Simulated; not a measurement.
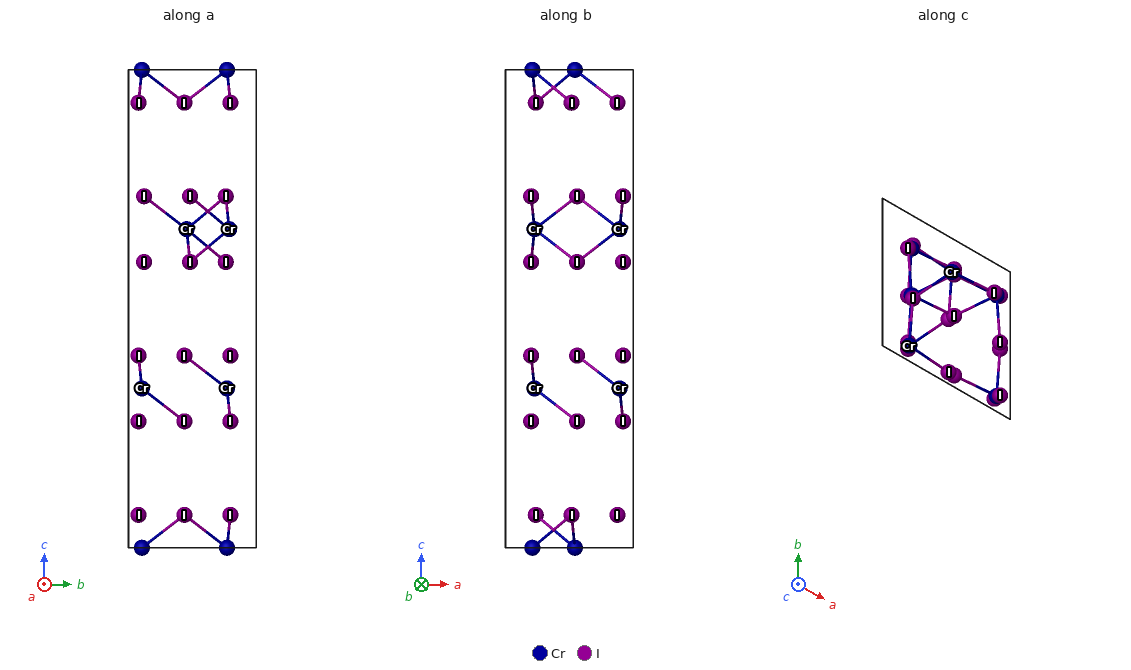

This ball-and-stick model is shown along the a axis, along the b axis and along the c axis. The frame is the conventional unit cell; atoms at its boundary are shown with their periodic copies.

Q: What is the formula unit?

A: CrI3. The cell holds 6 Cr, 18 I, counting shared atoms by their share.

Q: What are the crystal system and the lattice centring?

A: Primitive hexagonal lattice; the crystal system is trigonal.

Q: How far does the bonding extend?

A: The bonds build CrI3 layers parallel to (001).

Its origin is a structure listed in the Materials Project. It is drawn as it came out of a relaxation with DFT PBE, scalar-relativistic, plane waves, PAW.

Cost: the PBE cell relaxation behind this (24 atoms in its input) took 33 min (wall time) on 8 threads of Intel Xeon Platinum 8259CL (Skylake/Cascade Lake), with a peak memory of 10 GiB. The host was shared, and the program was a development build.
